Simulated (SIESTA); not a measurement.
# Energy of Au along an even scaling of the cell

System: Au (1 atom in the cell).
Method: Kohn-Sham DFT of a periodic cell, PBEsol, PseudoDojo 0.4 standard, converted to PSML, no spin polarisation (SIESTA 5.4.2).

The 7 runs differ only in the geometry, by an even scaling of the cell at fixed fractional positions. The structure derives from a Materials Project entry.

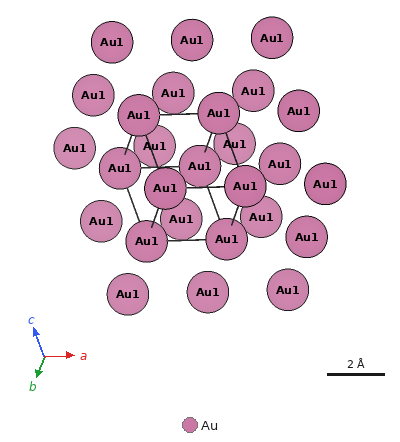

Figure 1. The structure of run 4 (spheres-only view of the cell of the calculation, repeated 2 × 2 × 2, seen at an oblique angle; atoms are numbered from 1 in the order of the input). An atom can appear more than once, as a periodic image.

## Input of run 4
```
SystemName                      Au
SystemLabel                     Au
NumberOfSpecies                 1
NumberOfAtoms                   1
%block ChemicalSpeciesLabel
  1  79 Au
%endblock ChemicalSpeciesLabel

LatticeConstant                 1.0 Ang
%block LatticeVectors
    -1.6572690000     1.6572690000     1.6572690000
     1.6572690000    -1.6572690000     1.6572690000
     1.6572690000     1.6572690000    -1.6572690000
%endblock LatticeVectors
AtomicCoordinatesFormat         Fractional
%block AtomicCoordinatesAndAtomicSpecies
     0.0000000000     0.0000000000     0.0000000000  1  Au
%endblock AtomicCoordinatesAndAtomicSpecies

%block kgrid.MonkhorstPack
   11   0   0  0.0
    0  11   0  0.0
    0   0  11  0.0
%endblock kgrid.MonkhorstPack
XC.Functional                   GGA
XC.Authors                      PBEsol
PAO.BasisSize                   DZP
PAO.EnergyShift                 0.003 Ry
Mesh.Cutoff                     800 Ry
OccupationFunction              FD
ElectronicTemperature           0.05 eV
MaxSCFIterations                120
SCF.MustConverge                false
SCF.Mixer.Method                Pulay
SCF.Mixer.Weight                0.25
SCF.Mixer.History               8
SCF.DM.Tolerance                5.0e-05
SCF.H.Tolerance                 1.0e-03 eV
WriteForces                     true
Charge.Mulliken                 end
%block PAO.Basis
  Au 5
  n=5 0 2
    2.662 0.000
  n=6 0 2
    6.968 0.000
  n=5 1 2
    3.170 0.000
  n=6 1 1
    6.968
  n=5 2 2
    5.436 0.000
%endblock PAO.Basis
```

Command:
```bash
siesta < Au.fdf > Au.out 2>&1
```

Run 3 differs from it as follows:
```diff
-    -1.6572690000     1.6572690000     1.6572690000
-     1.6572690000    -1.6572690000     1.6572690000
-     1.6572690000     1.6572690000    -1.6572690000
+    -1.6461460541     1.6461460541     1.6461460541
+     1.6461460541    -1.6461460541     1.6461460541
+     1.6461460541     1.6461460541    -1.6461460541
```

## Results, with one run withheld

```csv
run,volume per atom (Å³),"free energy per atom, from the lowest run given (meV)",pressure (GPa)
1,17.115,0.00,1.19
2,17.479,1.51,−2.39
3,17.843,?,?
4,18.207,25.71,−7.98
5,18.571,46.92,−10.53
6,18.935,73.29,−12.61
7,19.299,103.90,−14.30
```

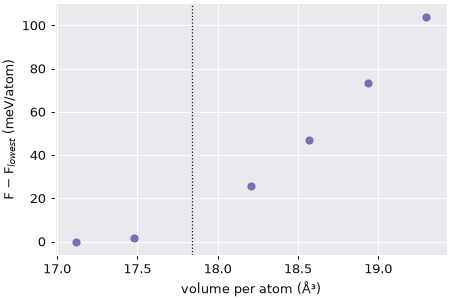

Figure 2. Free energy per atom of the runs given; the dotted line marks run 3.

Estimate the energy of run 3 from the others.

A cubic polynomial in V^(−2/3) (the Birch–Murnaghan form), fitted to the 6 runs given, misses them by at most 0.08 meV per atom. With x = V^(−2/3) − 0.14431 Å⁻², it reads F = 27.519 − 9879.6 x + 8.575e+05 x² + 3.0179e+06 x³ (meV per atom). At run 3 it gives 10.34 meV per atom, and the run itself gives 10.44. The slope of the fit gives a pressure −dF/dV of −5.41 GPa there, and the run prints −5.39 GPa. The fit has its minimum at 17.230 Å³ per atom, where V d²F/dV² gives 169 GPa: the bulk modulus at this level, since symmetry fixes the shape and the positions.

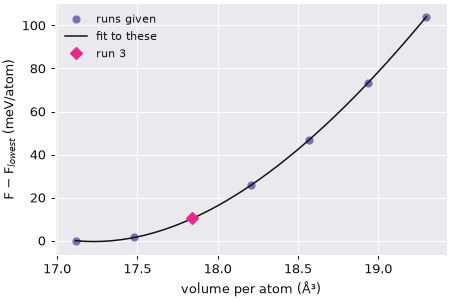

Figure 3. The fit and the withheld run.

## Some lines of the output (run 3)
```
[...]
outcell: Cell volume (Ang**3)        :     17.8429
stepf: Fermi-Dirac step function
siesta: Etot    =     -4009.400267
siesta: FreeEng =     -4009.405977
        iscf     Eharris(eV)        E_KS(eV)     FreeEng(eV)     dDmax    Ef(eV) dHmax(eV)
siesta: E_KS(eV) =            -4011.0664
siesta: E_KS - E_eggbox =     -4011.0664
siesta: Etot    =     -4011.066388
siesta: FreeEng =     -4011.072049
siesta:         Fermi =      -2.861796
siesta: Cell volume =         17.842885 Ang**3
    Orbital volume contribution        =           0.805593 eV
```

Notes: Points of doubt noted for this run: mulliken charges mean little with such far-reaching orbitals. Spin–orbit coupling is left out, which matters for Au. With a small basis of atomic orbitals these values can differ much from converged plane-wave results.

Timing: 7 timed runs behind this (PBEsol single point) took 11 to 16 s of wall time each (median 12 s), on one thread of Arm Neoverse V2. The hosts were shared with other jobs, which can slow a run.
